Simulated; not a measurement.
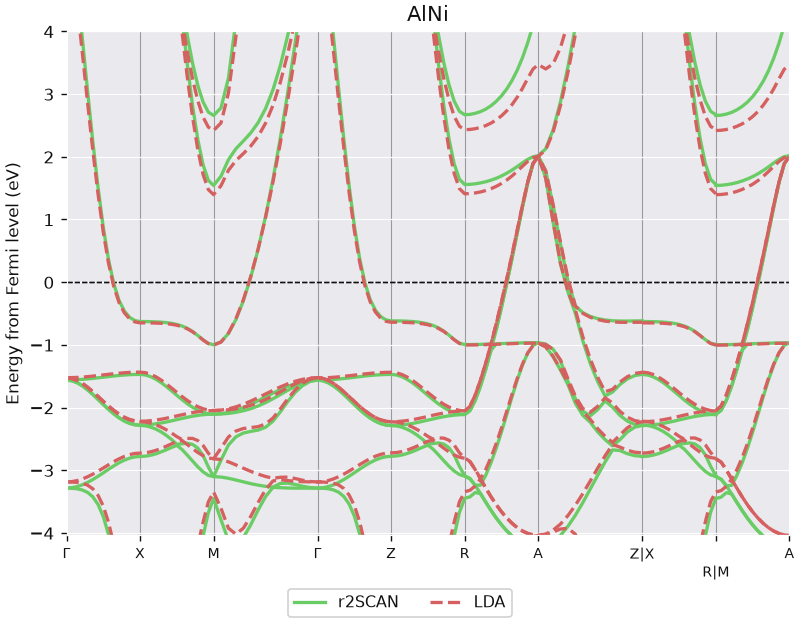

Band structures of AlNi, space group P4/mmm, 2 atoms in the cell, by two methods on the same cell. Each is counted from its own Fermi level.

**How do the methods compare?**

Both give a metal. The 4 bands that come within 1 eV of the Fermi level differ by 0.06 eV on average and by 0.41 eV at most (at Γ).

Settings. r2SCAN: DFT r2SCAN, scalar-relativistic, plane waves, PAW, no spin polarisation, 20×20×18 k mesh, 500 eV cutoff, Gaussian smearing of 0.1 eV. LDA: DFT LDA, scalar-relativistic, plane waves, PAW, no spin polarisation, 20×20×18 k mesh, 420 eV cutoff, Gaussian smearing of 0.1 eV.

The run has no spin polarisation, so a magnetic state may lie lower.

Time and hardware: of two timed runs behind this (inputs of 2 atoms), the shorter needed 53 s of wall time and the longer 81 s, on one thread of Intel Xeon at 2.7 GHz. The hosts were shared, and the program was a development build.
